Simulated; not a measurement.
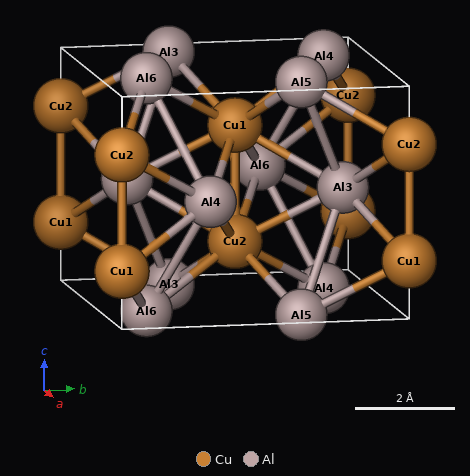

Figure 1. The input geometry of run 1 (ball-and-stick view of the cell 2 times as large as that of the calculation, set on its symmetry axes, seen slightly off an axis; atoms are numbered from 1 in the order of the input). An atom can appear more than once, as a periodic image.

**Two runs on Al$_{2}$Cu**

System: Al$_{2}$Cu (I4/mcm, 6 atoms in the cell).
Method of run 1: Kohn-Sham DFT of a periodic cell, r2SCAN, built-in PAW, no spin polarisation.

The structure derives from an entry of the Crystallography Open Database. Text and figures count atoms from 1; the logs count them from 0 in places.

**Input file, run 1**
```yaml
crystal:
  lattice:
    - [-2.9715744608, 2.9715744608, 2.3887207261]
    - [2.9715744608, -2.9715744608, 2.3887207261]
    - [2.9715744608, 2.9715744608, -2.3887207261]
  atoms:
    - { symbol: Cu, position: [0.25, 0.25, 0.0] }
    - { symbol: Cu, position: [0.75, 0.75, 0.0] }
    - { symbol: Al, position: [0.3419, 0.1581, 0.5] }
    - { symbol: Al, position: [0.8419, 0.3419, 0.1838] }
    - { symbol: Al, position: [0.6581, 0.8419, 0.5] }
    - { symbol: Al, position: [0.1581, 0.6581, 0.8162] }
hamiltonian:
  xc: r2scan
  pseudopotentials: { kind: paw }
kpoints:
  mp_grid: { grid: [7, 7, 7] }
scf:
  occupations: { method: fermi_dirac, width: 0.05 }
output:
  forces: true
  stress: true
  eigenvalues: true
```

Command:
```bash
dft run input.yaml --threads 2 --pin off --max-ram 5632MiB --backend cpu --events-out ev --progress --plain --runs-dir out
```

Hardware: 2 threads of Arm Neoverse V1, 24 GiB of memory available, shared host.

**Output, shortened to warnings, some set-up lines, iterations and results (run 1)**
```
Basis set: ecut = 500 eV, 2145 PW (Γ), exchange–correlation on 144×144×144 points (64 copies of the dense FFT grid, shifted against one another)
Symmetry: 16 space group operations
k-points: 40 of 343
Initial density: superposition of atomic densities (neutral atoms: chi_scale 0, normalization atom), corrected by the library's trained network
[...]
SCF iter   1: F=—  HF=-15425.111093 eV  |F-HF|=—  |Δ(HF+E_count)|=         —  Δρ=2.98e-2  dr2=5.63e-1  dr2_τ=2.15e-2  ethr=1.77e-3  ⟨swp⟩=8.0  Hψ=6308  notcnv=0  defer=6
SCF iter   2: F=—  HF=-15425.142625 eV  |F-HF|=—  |Δ(HF+E_count)|=   3.15e-2  Δρ=2.24e-2  dr2=2.14e-1  dr2_τ=2.83e-3  ethr=1.13e-3  ⟨swp⟩=2.0  Hψ=2337  notcnv=0  defer=32
SCF iter   3: F=—  HF=-15425.072980 eV  |F-HF|=—  |Δ(HF+E_count)|=   6.96e-2  Δρ=5.95e-3  dr2=4.00e-2  dr2_τ=7.71e-5  ethr=4.28e-4  ⟨swp⟩=2.0  Hψ=2005  notcnv=0  defer=32
SCF iter   4: F=—  HF=-15425.063996 eV  |F-HF|=—  |Δ(HF+E_count)|=   8.98e-3  Δρ=1.72e-3  dr2=1.88e-3  dr2_τ=1.63e-5  ethr=8.01e-5  ⟨swp⟩=2.0  Hψ=1748  notcnv=0  defer=32
SCF iter   5: F=—  HF=-15425.064406 eV  |F-HF|=—  |Δ(HF+E_count)|=   4.11e-4  Δρ=6.51e-4  dr2=6.56e-4  dr2_τ=1.90e-6  ethr=3.77e-6  ⟨swp⟩=2.0  Hψ=1690  notcnv=0  defer=32
SCF iter   6: F=—  HF=-15425.064263 eV  |F-HF|=—  |Δ(HF+E_count)|=   1.43e-4  Δρ=3.18e-4  dr2=8.69e-5  dr2_τ=1.99e-7  ethr=1.31e-6  ⟨swp⟩=2.4  Hψ=1859  notcnv=0  defer=32
SCF iter   7: F=—  HF=-15425.064259 eV  |F-HF|=—  |Δ(HF+E_count)|=   4.00e-6  Δρ=6.16e-5  dr2=2.13e-6  dr2_τ=1.35e-8  ethr=1.74e-7  ⟨swp⟩=2.2  Hψ=1653  notcnv=0  defer=32
SCF iter   8: F=-15425.064259 eV  HF=-15425.064259 eV  |F-HF|=7.28e-8  |Δ(HF+E_count)|=   3.98e-8  Δρ=9.93e-6  dr2=9.38e-8  dr2_τ=4.32e-10  ethr=2.00e-10  ⟨swp⟩=6.2  Hψ=5470  …
SCF 1 converged in 8 iterations: F = -15425.064259 eV  dr2 = 9.38e-8
SCF converged after 8 iterations
Free energy (F): -15425.064259 eV
Harris-Foulkes:  -15425.064259 eV  (|F-HF|=7.28e-8)
Internal energy: -15425.054032 eV  (E = F + TS)
E sigma→0 (E₀):  -15425.059146 eV
Entropy (-TS):   -0.010227 eV (-1.704 meV/atom)
Fermi energy:    11.217687 eV
--- Per-component energies (eV) ---
  E_band       = -954.443479
  E_kinetic    = 696.016335
  E_local      = -12313.974382  (includes V_loc(G=0)·N_el)
  E_nonlocal   = 815.787736
  E_hartree    = 5590.009684
  E_xc         = -318.933643
  E_vxc        = -382.186464  (∫ρ·V_xc dr)
  E_paw        = -5237.113167  (= ΣΔE_a)
  E_vpaw       = -974.516356  (= ΣTr[D̂ρ^β])
  E_aug_tail   = 0.000285  (compensation charges beyond the density's cutoff)
  E_vtau       = 24.368457  (kinetic-family band-sum trace: ∫τ·v_τ [+ j·A + Jᵃ·Aᵃ] dr)
  E_ewald      = -4656.004233
  E_core_change = -0.842648  (= ΣΔE_core)
  E_smearing   = -0.010227  (= −TS)
  E_closure    = -0.000000  (closes the sum)
  Σ components = -15425.064259   (vs F -15425.064259, Δ=0.00e0)
--- Forces (eV/Å), atoms counted from 1 ---
  atom   1  Cu     0.00000000     0.00000000    -0.00000000
  atom   2  Cu     0.00000000    -0.00000000     0.00000000
  atom   3  Al     0.04302291    -0.04302291     0.00000000
  atom   4  Al    -0.04302291    -0.04302291    -0.00000000
  atom   5  Al    -0.04302291     0.04302291    -0.00000000
  atom   6  Al     0.04302291     0.04302291     0.00000000
  max |Σ_I F_I| component: 2.08e-17 eV/Å
--- Stress (GPa, compression-positive) ---
        2.933115       0.000000       0.000000
        0.000000       2.933115      -0.000000
        0.000000      -0.000000       3.003717
  P = ⅓ Tr σ = 2.9566 GPa (29.566 kbar)
```

Run 2 used a changed input.

**The two runs side by side**

| quantity | run 1 | run 2 |
| --- | --- | --- |
| outcome | converged | converged |
| free energy per atom (eV) | −2570.8440 | −2566.8735 |
| energy per atom, smearing taken to zero (eV) | −2570.8432 | −2566.8727 |
| gap on the mesh (eV) | 0.00 | 0.00 |
| pressure (GPa) | 2.96 | 6.80 |
| largest force (eV/Å) | 0.061 | 0.035 |
| SCF iterations | 8 | 7 |
| irreducible k-points | 40 | 40 |
| plane waves at Γ | 2145 | 1603 |
| wall time (shared host) | 9.1 s | 3.6 s |

What was changed in the input?

The change (lines with − go, lines with + come):
```diff
-  xc: r2scan
+  xc: pbe
```

The total energies belong to different methods, so their difference says nothing on which is more stable or more accurate. The pressure goes from 2.96 to 6.80 GPa. The largest force goes from 0.061 to 0.035 eV/Å. The functional changes from r2SCAN to PBE. The SCF takes 7 iterations against 8. The default cutoff goes from 500 to 420 eV with the change. The plane waves at Γ go from 2145 to 1603. On the same kind of shared host run 2 took about 0.4 times as long.

**Output, shortened to warnings, some set-up lines, iterations and results (run 2)**
```
Basis set: ecut = 420 eV, 1603 PW (Γ), exchange–correlation on 72×72×72 points (8 copies of the dense FFT grid, shifted against one another)
Symmetry: 16 space group operations
k-points: 40 of 343
Initial density: superposition of atomic densities (neutral atoms: chi_scale 0, normalization atom), corrected by the library's trained network
[...]
SCF iter   1: F=—  HF=-15401.242018 eV  |F-HF|=—  |Δ(HF+E_count)|=         —  Δρ=4.94e-3  dr2=1.59e-2  ethr=1.77e-3  ⟨swp⟩=8.1  Hψ=6326  notcnv=0  defer=4
SCF iter   2: F=—  HF=-15401.241286 eV  |F-HF|=—  |Δ(HF+E_count)|=   7.32e-4  Δρ=1.31e-3  dr2=9.41e-4  ethr=3.18e-5  ⟨swp⟩=2.0  Hψ=2231  notcnv=0  defer=18
SCF iter   3: F=—  HF=-15401.240998 eV  |F-HF|=—  |Δ(HF+E_count)|=   2.88e-4  Δρ=8.20e-4  dr2=8.22e-4  ethr=1.88e-6  ⟨swp⟩=2.4  Hψ=2165  notcnv=0  defer=18
SCF iter   4: F=—  HF=-15401.240938 eV  |F-HF|=—  |Δ(HF+E_count)|=   5.97e-5  Δρ=4.10e-4  dr2=2.07e-4  ethr=1.64e-6  ⟨swp⟩=1.2  Hψ=1219  notcnv=0  defer=18
SCF iter   5: F=—  HF=-15401.240916 eV  |F-HF|=—  |Δ(HF+E_count)|=   2.25e-5  Δρ=8.41e-5  dr2=9.30e-6  ethr=4.15e-7  ⟨swp⟩=2.2  Hψ=1658  notcnv=0  defer=18
SCF iter   6: F=—  HF=-15401.240894 eV  |F-HF|=—  |Δ(HF+E_count)|=   2.21e-5  Δρ=2.26e-5  dr2=4.40e-7  ethr=1.86e-8  ⟨swp⟩=2.0  Hψ=1828  notcnv=0  defer=18
SCF iter   7: F=-15401.240893 eV  HF=-15401.240893 eV  |F-HF|=6.85e-9  |Δ(HF+E_count)|=   7.33e-8  Δρ=2.59e-6  dr2=4.70e-9  ethr=2.00e-10  ⟨swp⟩=6.6  Hψ=4889  notcnv=0
SCF 1 converged in 7 iterations: F = -15401.240893 eV  dr2 = 4.70e-9
SCF converged after 7 iterations
Free energy (F): -15401.240893 eV
Harris-Foulkes:  -15401.240893 eV  (|F-HF|=6.85e-9)
Internal energy: -15401.231318 eV  (E = F + TS)
E sigma→0 (E₀):  -15401.236106 eV
Entropy (-TS):   -0.009576 eV (-1.596 meV/atom)
Fermi energy:    11.256101 eV
--- Per-component energies (eV) ---
  E_band       = -900.709798
  E_kinetic    = 696.309336
  E_local      = -12291.792978  (includes V_loc(G=0)·N_el)
  E_nonlocal   = 808.216015
  E_hartree    = 5569.047940
  E_xc         = -342.802380
  E_vxc        = -353.373311  (∫ρ·V_xc dr)
  E_paw        = -5184.205594  (= ΣΔE_a)
  E_vpaw       = -898.157164  (= ΣTr[D̂ρ^β])
  E_aug_tail   = 0.000576  (compensation charges beyond the density's cutoff)
  E_ewald      = -4656.004233
  E_smearing   = -0.009576  (= −TS)
  E_closure    = 0.000000  (closes the sum)
  Σ components = -15401.240893   (vs F -15401.240893, Δ=0.00e0)
--- Forces (eV/Å), atoms counted from 1 ---
  atom   1  Cu    -0.00000000     0.00000000    -0.00000000
  atom   2  Cu    -0.00000000     0.00000000     0.00000000
  atom   3  Al    -0.02443527     0.02443527     0.00000000
  atom   4  Al     0.02443527     0.02443527    -0.00000000
  atom   5  Al     0.02443527    -0.02443527     0.00000000
  atom   6  Al    -0.02443527    -0.02443527     0.00000000
  max |Σ_I F_I| component: 2.08e-17 eV/Å
--- Stress (GPa, compression-positive) ---
        6.483216       0.000000       0.000000
        0.000000       6.483216      -0.000000
        0.000000      -0.000000       7.436504
  P = ⅓ Tr σ = 6.8010 GPa (68.010 kbar)
```

For run 2: The cell is under a pressure of 6.8 GPa at this level, so it is not at its volume of zero pressure.
